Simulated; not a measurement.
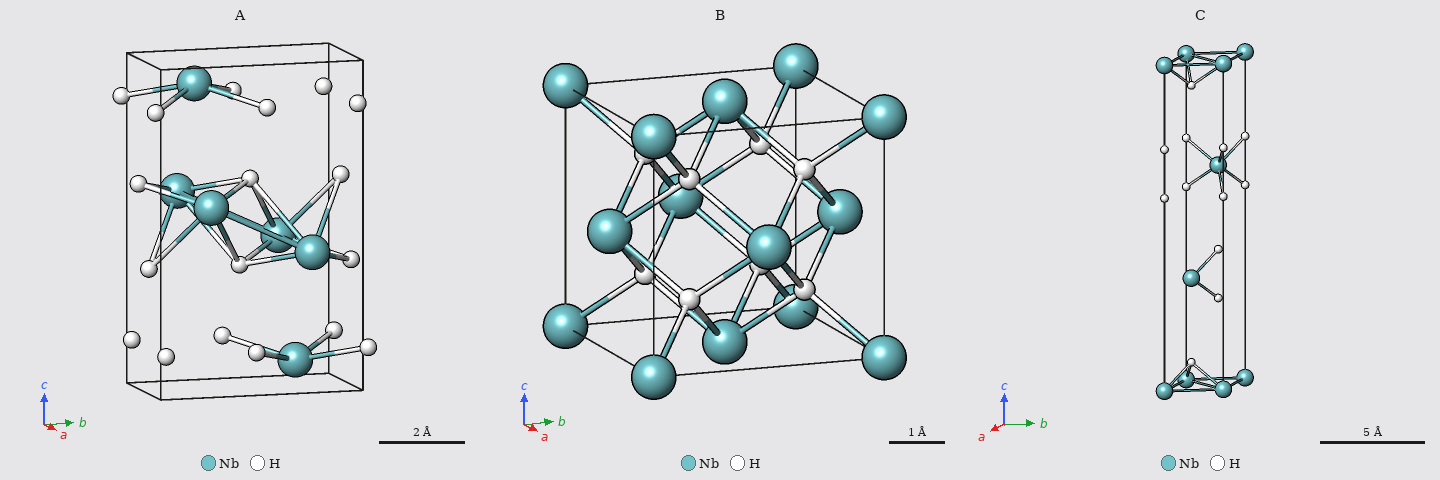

Three structures of NbH$_{2}$, each relaxed to rest (conventional cells in solid outline, small ones repeated, each panel with its own scale). Method: DFT PBE, scalar-relativistic, plane waves, PAW, without spin polarisation.

What are the structures shown?

A: 12 atoms a cell on a body-centred orthorhombic lattice, Imma; B: fluorite (CaF₂ type), Fm-3m; C: 9 atoms a cell on a rhombohedral (trigonal R) lattice, R3m.

Rank them by energy, lowest first.

B, then A (+407 meV/atom) and C (+436 meV/atom), energies at zero smearing.

Collect the results in a table.

| panel | structure | E − E(lowest) (meV/atom) | volume (Å³/atom) | gap (eV) |
| --- | --- | --- | --- | --- |
| B | Fm-3m | 0 | 7.9 | metal |
| A | Imma | 407 | 9.1 | metal |
| C | R3m | 436 | 12.6 | metal |

Some of these may be structure types tried for this composition rather than known phases, and the most stable form need not be among them. Gaps are taken on the k-mesh or band path of each run.

Time and hardware: 3 timed runs behind this (PBE cell relaxation; inputs of 3 to 6 atoms) took 6.4 s to 6.5 min of wall time each, on 1 to 2 threads of AMD EPYC 7R43 (Zen 3) or Arm Neoverse V1. The hosts were shared, and the program was a development build.
